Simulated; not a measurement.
TiAl

The calculation's input:

```
crystal:
  lattice:
    - [2.8087302532, 0.0, 0.0]
    - [-1.4043651265, 2.4324317516, 0.0]
    - [0.0, 0.0, 4.5825851222]
  atoms:
    - { symbol: Ti, position: [0.0, 0.0, 0.0] }
    - { symbol: Al, position: [0.3333333333, 0.6666666667, 0.5] }
hamiltonian:
  xc: r2scan
  pseudopotentials: { kind: paw }
kpoints:
  mp_grid: { grid: [11, 11, 6] }
scf:
  occupations: { method: fermi_dirac, width: 0.05 }
output:
  forces: true
  stress: true
  eigenvalues: true
  write_density: true
  write_potential: true
  elf: true
  volumetric_format: npy
```

Command:

```sh
dft run input.yaml --threads 2 --pin off --max-ram 5632MiB --backend cpu --events-out ev --progress --plain --runs-dir out
```

Below, planes, directions and counts refer to the conventional cell (a = 2.81 Å, b = 2.81 Å, c = 4.58 Å, α = 90.00°, β = 90.00°, γ = 120.00°).

Space group P-6m2; a cell that goes back to a database of computed crystals (as listed there, or changed since), not necessarily the ambient phase; computed pressure about 7 GPa in this cell.

These are results of an electronic-structure code, Kohn-Sham DFT of a periodic cell, r2SCAN, built-in PAW, not measurements.

In a PAW calculation such maps are meaningful between the atoms, not at the nuclei.

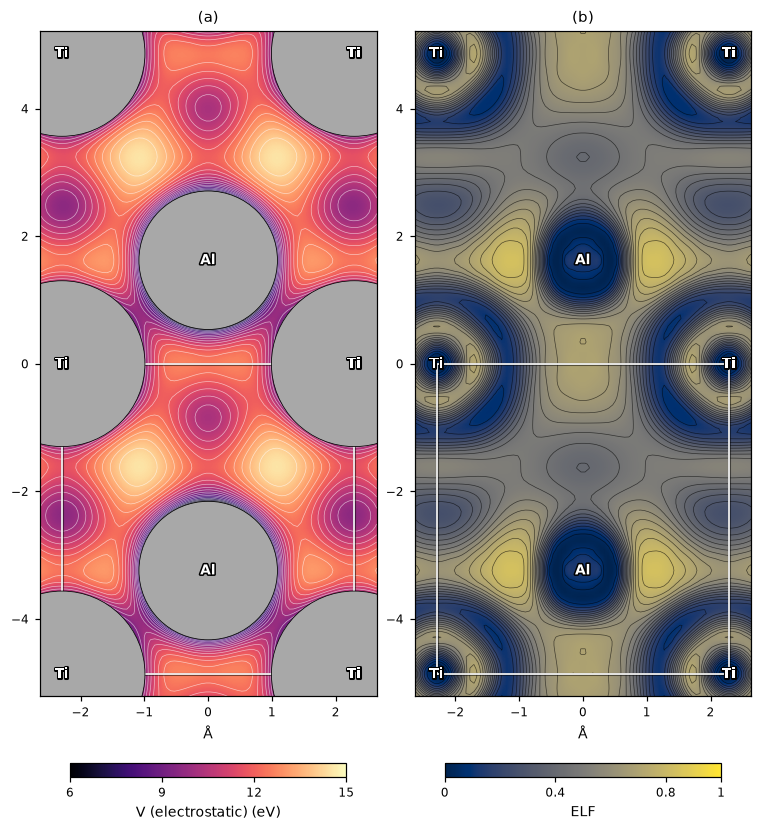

Figure 1. (a) electrostatic potential (local pseudopotential plus Hartree) felt by an electron; (b) electron localisation function on the (110) plane of the conventional cell. Grey discs cover the atomic cores in the potential map.

Q: Describe what can be read from this map.

A: The plane passes through Ti and Al nuclei. Ti–Al (2.81 Å): the ELF is about 0.40 at the midpoint. The features right at Ti lie inside the PAW spheres, where the map follows smoothed inner orbitals and isn't to be read closely. Outside the cores the potential energy rises away from the atoms and is highest about 1.9 Å from the nearest atoms; its zero is arbitrary.

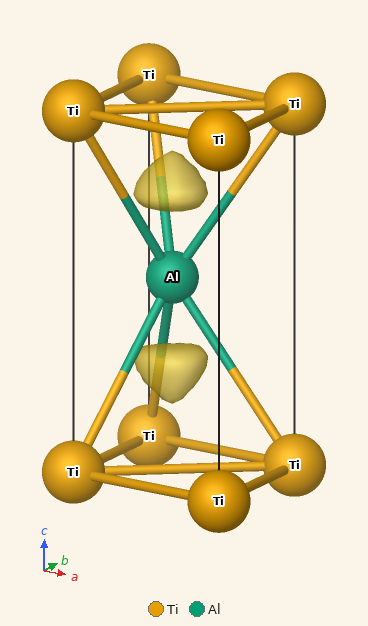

Figure 2. Isosurface of the ELF at 0.75 (yellow), seen slightly off an axis. Core shells and regions of very low density are left out. Sticks mark near contacts.

Q: Describe the localisation domains.

A: The surface consists of two pockets between the atoms, centred on no nucleus (multi-centre or interstitial), counted in one cell of 2 atoms. Regions shared between cells count once.


 Ti–Ti (2.81 Å): the ELF is about 0.25 at the midpoint; no localised pair shows between them.

Q: Does the calculation give a band gap?

A: It is gapless in this calculation (a metal or semimetal).

Time and hardware: the r2SCAN single point behind this (2 atoms in its input) needed 4.1 s of wall time on 2 threads of Arm Neoverse V1, with a peak memory of 0.42 GiB. The host was shared with other jobs. The program was a development build.
